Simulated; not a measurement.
# Nudged elastic band of Mg8AuO8 (part 2 of 2)

Continued. System: Mg8AuO8 (defect cell, 17 atoms in the cell). Method: DFT LDA, scalar-relativistic, plane waves, PAW, PAW set soft_1, spin-polarised; cutoff 420 eV, 2×2×2 k-mesh, Gaussian smearing of 0.02 eV, collinear spins. The structure derives from an entry of the Crystallography Open Database. The run did not end well. One setting was made poor on purpose. It belongs to a series of runs on one base structure; here: band between the two ends.

Geometry of the input (Å; fractional positions):
```
0.0000  4.3842  4.3842
4.3842  0.0000  4.3842
4.3842  4.3842  0.0000
Mg 0.0673  -0.0226  -0.0222
O  0.1961  0.2695  0.2650
Mg -0.0057  0.0164  0.4938
O  0.2528  0.2438  0.7524
Mg -0.0033  0.4964  0.0106
O  0.2525  0.7517  0.2441
Mg -0.0057  0.4956  0.4938
O  0.2528  0.7510  0.7524
Mg 0.4807  -0.0216  -0.0198
O  0.7681  0.2740  0.2675
Mg 0.4781  -0.0225  0.5669
O  0.7654  0.2695  0.6957
Mg 0.4807  0.5608  -0.0198
O  0.7681  0.6905  0.2675
Mg 0.5111  0.4964  0.4961
O  0.7446  0.7517  0.7520
Au 0.6292  0.1210  0.1289
```

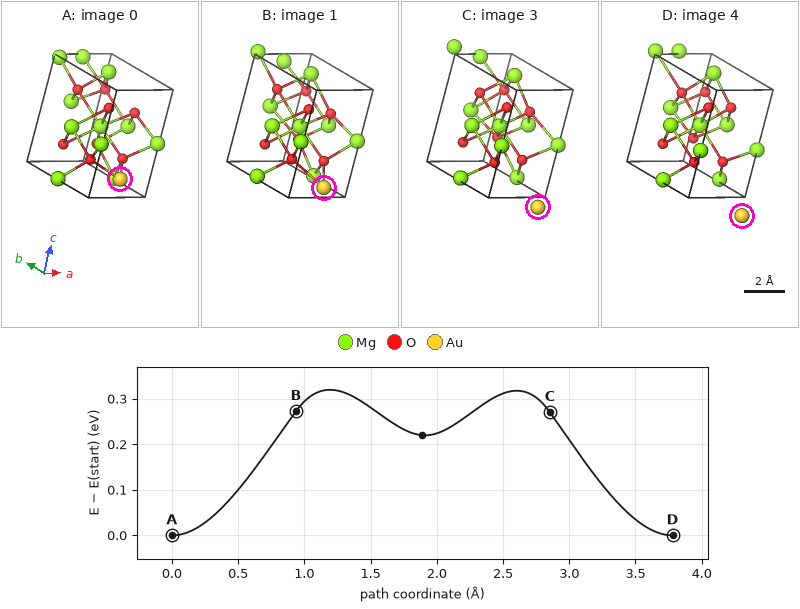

*Images of the last band (counted from 0; ball-and-stick, reduced simulation cell, seen at an oblique angle), with the moving atom and its periodic copies ringed, above the energy along the path; the line is a cubic interpolation that uses the forces.*

The highest image is number 1, 0.273 eV above the start and 0.273 eV above the end (the climbing image); start and end have the same energy. The path is 3.78 Å long, and Au17 moves most (2.19 Å). The band had not converged after 50 iterations.

```
Step failed. What follows is not a result of the run: it is the report of the last solve that finished, which converged after 6 SCF iterations.
Magnetization: 0.0000 μB (73.5000 up, 73.5000 down)
Absolute magnetization: 0.0000 μB (∫|ρ↑−ρ↓|)
Spin contamination: 0.0000 ħ² per cell (⟨S²⟩ above its minimum at these occupations)
Per-site moments (μB) at R_I (Å): [(0.0, 0.7712196475044119), (0.0, 0.8303542482824511), (0.0, 0.8322823115376118), (0.0, 0.7974600342241233), (0.0, 0.8303542482824511), (0.0, 0.797932615643502), (0.0, 0.8016053073912238), (0.0, 0.8409532243193324), (0.0, 0.7974600342241233), (0.0, 0.7712196475044119), (0.0, 0.8255671505672947), (0.0, 0.8018956281852812), (0.0, 0.8254243992328034), (0.0, 0.8016053073912238), (0.0, 0.8089081700698448), (0.0, 0.8580067175809366), (0.0, 0.8628308439813286)]
Free energy (F): -32534.459900 eV
Harris-Foulkes:  -32534.459900 eV  (|F-HF|=2.04e-8)
Internal energy: -32534.459900 eV  (E = F + TS)
E sigma→0 (E₀):  -32534.459900 eV
Fermi energy:    13.432556 eV
--- Per-component energies (eV) ---
  E_band       = -2658.929573
  E_kinetic    = 2535.403997
  E_local      = -16222.682679  (includes V_loc(G=0)·N_el)
  E_nonlocal   = 2103.273798
  E_hartree    = 5658.044127
  E_xc         = -1012.693451
  E_vxc        = -1291.547672  (∫ρ·V_xc dr)
  E_paw        = -12895.746206  (= ΣΔE_a)
  E_vpaw       = -1099.470923  (= ΣTr[D̂ρ^β])
  E_aug_tail   = 0.006700  (compensation charges beyond the density's cutoff)
  E_ewald      = -12702.568138
  E_core_change = 2.501953  (= ΣΔE_core)
  E_smearing   = -0.000000  (= −TS)
  E_closure    = -0.000000  (closes the sum)
  Σ components = -32534.459900   (vs F -32534.459900, Δ=0.00e0)
--- Forces (eV/Å), atoms counted from 1 ---
  atom   1  Mg     0.14361589    -0.14980430    -0.15202905
  atom   2  O     -0.03113193     0.06205741     0.06340012
  atom   3  Mg    -0.11034931    -0.02592378     0.21142364
  atom   4  O      0.18660901    -0.00103483    -0.10802107
  atom   5  Mg    -0.12284573     0.19701702    -0.01562362
  atom   6  O      0.17202590    -0.10842143    -0.00500884
  atom   7  Mg     0.13283498     0.00363707     0.00208991
  atom   8  O     -0.17347217    -0.00637223    -0.00872043
  atom   9  Mg    -0.03793684    -0.00060078    -0.00326453
  atom  10  O      0.14016955    -0.03561850    -0.03294101
  atom  11  Mg    -0.08340537    -0.00389843    -0.01309581
  atom  12  O      0.12642303     0.04011079     0.03923216
  atom  13  Mg    -0.07030939    -0.01080361    -0.01129562
  atom  14  O      0.10195825     0.04058698     0.03634233
  atom  15  Mg    -0.04466865     0.03316784     0.03034559
  atom  16  O      0.22630607    -0.13986823    -0.14247508
  atom  17  Au    -0.55593734     0.10575989     0.10963742
  max |Σ_I F_I| component: 1.14e-4 eV/Å
--- Band table (eV; the first three rows and the last of 16) ---
  k-point 0 ↑: bands = ["-94.7088", "-63.5745", "-63.5074", "-63.3527", "-63.3478", "-63.0175", "-63.0100", "-62.4844", "-62.3006", "-46.2346", "-46.0104", "-45.9583", "-31.2328", "-31.0453", "-30.9745", "-30.9270", "-30.9056", "-30.8942", "-30.8447", "-30.8266", "-30.7809", "-30.7665", "-30.7627", "-30.7451", "-30.4750", "-30.4654", "-30.4577", "-30.4484", "-30.4408", "-30.4144", "-29.9441", "-29.9322", "-29.9075", "-29.7668", "-29.7368", "-29.7298", "-8.3851", "-7.6215", "-7.4714", "-7.1722", "-6.9756", "-6.5570", "-6.3761", "-6.2243", "3.3612", "3.8450", "3.9935", "4.0255", "4.1686", "4.2774", "4.5143", "5.1606", "5.5713", "5.9608", "6.2332", "6.4544", "6.5668", "6.9024", "7.0382", "7.0523", "7.1704", "7.2964", "7.7839", "7.8591", "7.9647", "8.0865", "8.1248", "8.3202", "8.3252", "8.8221", "9.2461", "9.7431", "9.9420", "11.6373", "13.7527", "14.9067", "15.0121", "15.1875", "15.8151", "16.3369", "16.6400", "16.7846", "17.5298", "17.8534", "19.1904", "19.2002", "19.6102", "19.9180", "20.2257", "20.6018", "22.3219"]
  k-point 1 ↑: bands = ["-94.7088", "-63.5745", "-63.5074", "-63.3526", "-63.3479", "-63.0174", "-63.0101", "-62.4844", "-62.3006", "-46.2346", "-46.0104", "-45.9583", "-31.2321", "-31.0448", "-30.9745", "-30.9267", "-30.9052", "-30.8938", "-30.8427", "-30.8291", "-30.7794", "-30.7674", "-30.7609", "-30.7482", "-30.4730", "-30.4663", "-30.4566", "-30.4491", "-30.4335", "-30.4230", "-29.9445", "-29.9325", "-29.9077", "-29.7671", "-29.7370", "-29.7300", "-7.9987", "-7.9095", "-7.4274", "-7.1746", "-7.0114", "-6.6012", "-6.4326", "-6.3916", "4.2032", "4.2658", "4.3255", "4.4361", "4.5541", "4.8985", "4.9519", "5.4354", "5.5123", "5.6409", "5.7979", "6.1247", "6.2174", "6.3447", "6.5801", "6.6416", "6.9827", "7.1702", "7.2960", "7.3747", "7.5540", "7.7298", "7.8255", "8.0816", "8.2825", "8.5433", "8.7914", "9.3178", "9.8419", "13.5913", "14.1017", "15.3848", "15.4944", "16.1214", "16.7630", "17.2992", "17.6067", "17.6441", "18.1472", "18.3097", "18.9971", "19.2100", "19.5606", "19.6508", "19.9523", "20.0931", "20.8003"]
  k-point 2 ↑: bands = ["-94.7088", "-63.5745", "-63.5074", "-63.3526", "-63.3480", "-63.0174", "-63.0101", "-62.4844", "-62.3006", "-46.2346", "-46.0104", "-45.9583", "-31.2320", "-31.0448", "-30.9745", "-30.9267", "-30.9052", "-30.8938", "-30.8430", "-30.8289", "-30.7795", "-30.7674", "-30.7610", "-30.7481", "-30.4735", "-30.4658", "-30.4569", "-30.4488", "-30.4338", "-30.4227", "-29.9444", "-29.9325", "-29.9077", "-29.7671", "-29.7371", "-29.7300", "-7.9961", "-7.9126", "-7.4264", "-7.1756", "-7.0117", "-6.6021", "-6.4316", "-6.3907", "4.2043", "4.2671", "4.3256", "4.4346", "4.5513", "4.8986", "4.9514", "5.4358", "5.5114", "5.6428", "5.7993", "6.1236", "6.2190", "6.3433", "6.5807", "6.6426", "6.9842", "7.1682", "7.2972", "7.3742", "7.5508", "7.7267", "7.8252", "8.0791", "8.2786", "8.5448", "8.7975", "9.3209", "9.8468", "13.5862", "14.0965", "15.3795", "15.4941", "16.1310", "16.7549", "17.3039", "17.5976", "17.6607", "18.1549", "18.3260", "18.9907", "19.2044", "19.5611", "19.6457", "19.9474", "20.0784", "20.8034"]
  k-point 7 ↓: bands = ["-94.7088", "-63.5751", "-63.5068", "-63.3527", "-63.3478", "-63.0175", "-63.0100", "-62.4844", "-62.3006", "-46.2346", "-46.0104", "-45.9583", "-31.2174", "-31.0557", "-30.9748", "-30.9316", "-30.9045", "-30.8936", "-30.8457", "-30.8264", "-30.7803", "-30.7662", "-30.7624", "-30.7450", "-30.4752", "-30.4655", "-30.4581", "-30.4488", "-30.4409", "-30.4144", "-29.9444", "-29.9323", "-29.9055", "-29.7670", "-29.7381", "-29.7313", "-8.1120", "-7.6585", "-7.6223", "-7.2851", "-6.9879", "-6.5589", "-6.4305", "-6.2355", "3.7077", "4.0447", "4.4087", "4.6260", "4.6781", "4.7808", "5.0450", "5.4245", "5.4452", "5.7805", "5.8043", "6.2468", "6.2734", "6.3260", "6.4356", "6.6167", "6.8290", "7.0193", "7.1199", "7.5259", "7.5420", "7.9188", "7.9500", "8.1292", "8.2514", "8.5295", "8.9533", "9.8874", "10.0525", "12.7857", "13.7924", "15.6543", "15.8369", "16.3475", "16.5568", "16.9262", "17.0266", "17.8577", "18.4210", "18.4902", "18.9057", "19.1058", "19.5872", "19.9288", "20.0903", "20.3681", "20.7849"]
End of that report.
this run last wrote the band of iteration 50 to [file]
Error: NEB band did not converge after 50 iterations: max|band force component| = 5.92e-1 eV/Å (threshold 5.0e-2); raise `neb.max_iterations` in a new run, which can start from the last band evaluated (`neb.initial_path`, with `crystal.atoms` and `neb.final_atoms` set to its first and last images), add images, or start from endpoints closer to local minima. Where this run's directory can be resumed (`checkpoint.write`), a resume goes on for up to `neb.max_iterations` more; to start a new run from the last band, take its images' positions from the `neb_iteration` event of iteration 50 (`data.images[].positions_ang`), in the event stream of the run that computed that iteration (not this run's, if it was resumed behind it). With `checkpoint.write`, `steps/00-neb/state/checkpoint.json` in the run directory holds the last saved band, under `neb.evaluated.images[].positions_ang` (a band under a hybrid functional on support functions is neither saved nor resumed: `neb.initial_path` says where its path is): check the last entry of `neb.iterations` there, which is earlier than 50 if that iteration was not saved or its write failed. If the band's step has no `state` directory and holds `state.next`, a write was cut short, and the file is under `state.next` instead (behind a loss of power it can be under `state.prev`)
this run wrote the band of iteration 50 to [file] as well, whether or not its events were kept: a new run's `neb.initial_path` can list its `images[].positions_ang`
a run's events are kept only if it was started with --events-out <file>, and are in that file
```

The last band as extended XYZ (Å, eV, eV/Å):
```
17
Lattice="0.0000 4.3842 4.3842 4.3842 0.0000 4.3842 4.3842 4.3842 0.0000" Properties=species:S:1:pos:R:3:forces:R:3 image=0 energy=-32534.73078
Mg   -0.1963    0.1979    0.1963   -0.0005   0.0008   0.0005
O     2.3432    2.0212    2.0410   -0.0008   0.0010   0.0007
Mg    2.2367    2.1398    0.0467    0.0005   0.0003  -0.0016
O     4.3674    4.4070    2.1771   -0.0005   0.0002  -0.0001
Mg    2.2225    0.0318    2.1617   -0.0010  -0.0017   0.0010
O     4.3658    2.1775    4.4026    0.0005   0.0006  -0.0004
Mg    4.3375    2.1398    2.1475    0.0016   0.0003  -0.0005
O     6.5913    4.4070    4.4010    0.0001   0.0002   0.0005
Mg   -0.1816    2.0204    2.0128   -0.0003  -0.0021   0.0016
O     2.3738    4.5402    4.5685   -0.0006   0.0004  -0.0012
Mg    2.3868    4.5818    1.9974    0.0012   0.0021  -0.0012
O     4.2314    6.4054    4.5370    0.0002  -0.0008  -0.0003
Mg    2.3714    2.0204    4.5658   -0.0016  -0.0021   0.0003
O     4.1998    4.5402    6.3946    0.0014   0.0001   0.0007
Mg    4.3513    4.4157    4.4171    0.0009  -0.0001  -0.0008
O     6.5924    6.5615    6.5602    0.0002  -0.0009  -0.0002
Au    1.0953    3.3237    3.2889   -0.0010   0.0018   0.0009
17
Lattice="0.0000 4.3842 4.3842 4.3842 0.0000 4.3842 4.3842 4.3842 0.0000" Properties=species:S:1:pos:R:3:forces:R:3 image=1 energy=-32534.45772
Mg    0.1476    0.3466    0.3413    0.0349  -0.0035   0.0009
O     2.3592    2.1412    2.1381    0.1688   0.0087   0.0124
Mg    2.3666    2.2155    0.0794    0.0846  -0.0014   0.0138
O     4.3203    4.3844    2.2340   -0.1649   0.1105   0.0110
Mg    2.3673    0.0830    2.2113    0.0677   0.0140   0.0056
O     4.3202    2.2376    4.3817   -0.1828   0.0041   0.1115
Mg    4.3930    2.2282    2.2292    0.0527  -0.0347  -0.0311
O     6.6197    4.3930    4.3954    0.0441  -0.0602  -0.0576
Mg   -0.4488    1.8944    1.8899   -0.1411   0.1535   0.1579
O     2.2162    4.5113    4.5070   -0.2529   0.1429   0.1449
Mg    2.1968    4.4119    2.0313    0.1096   0.0229  -0.2126
O     4.3271    6.2610    4.6869   -0.1023  -0.0457  -0.0310
Mg    2.1876    2.0208    4.4225    0.1215  -0.2010   0.0136
O     4.3303    4.6819    6.2670   -0.1302  -0.0303  -0.0505
Mg    4.3490    4.3478    4.3497   -0.1338  -0.0034  -0.0015
O     6.4855    6.5397    6.5400   -0.1354   0.0310   0.0312
Au    0.6066    3.2237    3.2307    0.5596  -0.1073  -0.1183
17
Lattice="0.0000 4.3842 4.3842 4.3842 0.0000 4.3842 4.3842 4.3842 0.0000" Properties=species:S:1:pos:R:3:forces:R:3 image=2 energy=-32534.51074
Mg    0.6301    0.4397    0.4426   -0.0505  -0.1283  -0.1143
O     2.3458    2.2029    2.2075    0.0186  -0.0350  -0.0312
Mg    2.3181    2.3130    0.1071   -0.0133  -0.0704  -0.0658
O     4.3730    4.3641    2.2163   -0.0048  -0.0202   0.0249
Mg    2.3233    0.1032    2.3129   -0.0121  -0.0640  -0.0682
O     4.3848    2.2165    4.3655   -0.0089   0.0153  -0.0229
Mg    4.3931    2.2485    2.2507    0.0208  -0.0006   0.0014
O     6.4233    4.3740    4.3742   -0.0280   0.0325   0.0311
Mg   -0.6364    1.7593    1.7569    0.0581   0.1190   0.1143
O     2.3987    4.4402    4.4442   -0.2341  -0.0853  -0.0778
Mg    2.0705    4.2662    2.0901    0.0115   0.0570   0.0685
O     4.3767    6.3024    4.6602    0.0235   0.0016  -0.0017
Mg    2.0646    2.0852    4.2696    0.0108   0.0634   0.0580
O     4.3882    4.6555    6.3097    0.0066   0.0021  -0.0059
Mg    4.3719    4.3296    4.3327   -0.0150  -0.0046  -0.0073
O     6.3647    6.5279    6.5234    0.2518   0.0922   0.0815
Au    0.0094    3.2849    3.2915   -0.0351   0.0253   0.0155
17
Lattice="0.0000 4.3842 4.3842 4.3842 0.0000 4.3842 4.3842 4.3842 0.0000" Properties=species:S:1:pos:R:3:forces:R:3 image=3 energy=-32534.45990
Mg    0.4504    0.3001    0.3061    0.1436  -0.1498  -0.1520
O     2.1469    2.1858    2.1893   -0.0311   0.0621   0.0634
Mg    2.1865    2.1700    0.1720   -0.1103  -0.0259   0.2114
O     4.4456    4.3402    2.1990    0.1866  -0.0010  -0.1080
Mg    2.1958    0.1735    2.1649   -0.1228   0.1970  -0.0156
O     4.4465    2.1938    4.3464    0.1720  -0.1084  -0.0050
Mg    4.4195    2.2313    2.2349    0.1328   0.0036   0.0021
O     6.4066    4.4345    4.4418   -0.1735  -0.0064  -0.0087
Mg   -0.1571    1.8453    1.8522   -0.0379  -0.0006  -0.0033
O     2.2834    4.4253    4.4283    0.1402  -0.0356  -0.0329
Mg    2.0171    4.3629    2.1188   -0.0834  -0.0039  -0.0131
O     4.4367    6.2791    4.7045    0.1264   0.0401   0.0392
Mg    2.0136    2.1101    4.3698   -0.0703  -0.0108  -0.0113
O     4.4411    4.7016    6.2833    0.1020   0.0406   0.0363
Mg    4.3715    4.3506    4.3551   -0.0447   0.0332   0.0303
O     6.5546    6.4501    6.4555    0.2263  -0.1399  -0.1425
Au   -0.6037    3.3500    3.3527   -0.5559   0.1058   0.1096
17
Lattice="0.0000 4.3842 4.3842 4.3842 0.0000 4.3842 4.3842 4.3842 0.0000" Properties=species:S:1:pos:R:3:forces:R:3 image=4 energy=-32534.73072
Mg    0.1959    0.1959    0.2036   -0.0031  -0.0031   0.0024
O     2.1745    2.1745    2.1820   -0.0067  -0.0067   0.0005
Mg    1.9967    1.9967    0.2030   -0.0005  -0.0005   0.0037
O     4.4014    4.4014    2.1819    0.0071   0.0071   0.0010
Mg    2.0129    0.1790    2.0233   -0.0005  -0.0017  -0.0011
O     4.3998    2.1761    4.4101    0.0084  -0.0076  -0.0046
Mg    4.4310    2.1445    2.1441   -0.0089   0.0109  -0.0007
O     6.3922    4.5670    4.5452    0.0082  -0.0076  -0.0070
Mg    0.1790    2.0129    2.0233   -0.0017  -0.0005  -0.0011
O     2.1761    4.3998    4.4101   -0.0076   0.0084  -0.0046
Mg    2.1445    4.4310    2.1441    0.0109  -0.0090  -0.0007
O     4.5670    6.3922    4.5452   -0.0076   0.0082  -0.0070
Mg    2.1592    2.1592    4.4176    0.0090   0.0090  -0.0014
O     4.5342    4.5342    6.4064    0.0006   0.0006   0.0122
Mg    4.4158    4.4158    4.4171   -0.0076  -0.0076  -0.0020
O     6.4259    6.4259    6.4072    0.0008   0.0008   0.0130
Au   -1.0956    3.2886    3.3302   -0.0007  -0.0007  -0.0028
```

Outcome:

- outcome: not converged
- barrier, forward (band not converged): 0.273 eV
- barrier, backward: 0.273 eV
- wall time: 8.5 min (CPU time 13 min)
- peak memory: 0.9 GiB

What went wrong:

The run did not converge: “NEB band did not converge after 50 iterations: max|band force component| = 5.92e-1 eV/Å (threshold 5.0e-2); raise `neb.max_iterations` in a new run, which can start from the last band evaluated (`neb.initial_path`, with `crystal.atoms` and `neb.final_atoms` set to its first and last images), add images, or start from endpoints closer to local minima …” Its last values are not results. The program warns: spin is on but no starting moments are given; the PAW datasets were made with another functional. A deliberately poor setting: long steps.

Hardware: 2 threads of Arm Neoverse V2. The host was shared with other jobs. The program was a development build.
